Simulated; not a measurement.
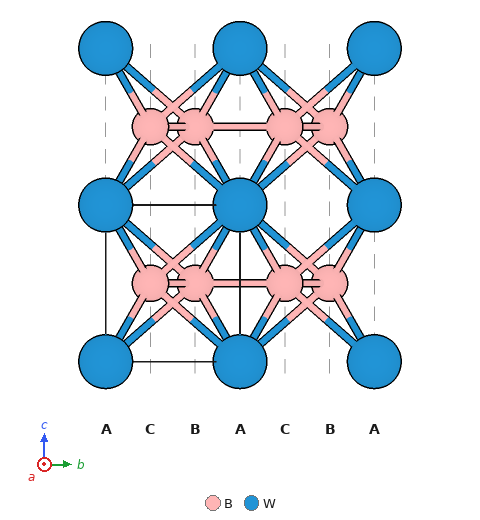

The picture looks along a close-packed row of the hexagonal mesh; c points upwards. The dashed lines mark the three columns A (0, 0), B (1/3, 2/3) and C (2/3, 1/3). The sequence starts with the first layer at or above the cell's origin.

The compound is B₂W (space group P6/mmm, No. 191), taken as a calculation's input that goes back to an entry of the Crystallography Open Database (an earlier step may have relaxed or displaced it).

Q: Read off the stacking sequence over one period.

A: W(A) – B(B)+B(C) (two layers in 3.05 Å).

The run behind this (3 atoms in its input) took 43 s of wall time on one thread (processor not recorded). The program was a development build.
